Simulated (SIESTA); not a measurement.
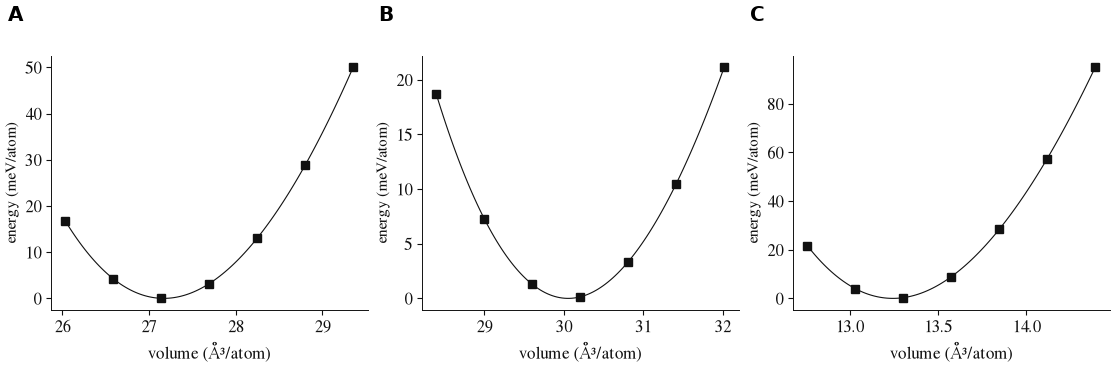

Each panel shows the energy against volume for one of these solids: MoS₂, P-6m2 (No. 187); Ru, P6_3/mmc (No. 194); Sb, R-3m (No. 166).

Method: DFT in numerical atomic orbitals with pseudopotentials, no spin polarisation; energies at scaled volumes of the given cell, shape and fractions fixed, counted from the fit's minimum, third-order Birch-Murnaghan fit (SIESTA 5.4.2). Level: LDA.

Question: Which panel belongs to which solid?

Answer: A is MoS₂ (energy from 0.02 meV/atom to 50.01 meV/atom, V0 27.17 Å³/atom, B0 105 GPa); B is Sb (energy from 0.15 meV/atom to 21.13 meV/atom, V0 30.05 Å³/atom, B0 59.1 GPa); C is Ru (energy from 0.26 meV/atom to 95.01 meV/atom, V0 13.24 Å³/atom, B0 364 GPa).

For MoS₂, limits of the calculation: mulliken charges mean little with such far-reaching orbitals; the atomic fractions, and in a volume scan the shape, are frozen while scaling, which makes layered, chain and framework solids too stiff.

For Ru, limits of the calculation: mulliken charges mean little with such far-reaching orbitals; the atomic fractions, and in a volume scan the shape, are frozen while scaling, which makes layered, chain and framework solids too stiff.

For Sb, limits of the calculation: mulliken charges mean little with such far-reaching orbitals; the atomic fractions, and in a volume scan the shape, are frozen while scaling, which makes layered, chain and framework solids too stiff.

Cost: 3 timed runs behind this (LDA equation of state; inputs of 2 to 9 atoms) needed 2.1 to 17 min of wall time each, on one thread of Arm Neoverse V1 or Intel Xeon 6975P-C (Granite Rapids). The hosts were shared with other jobs, which can slow a run.
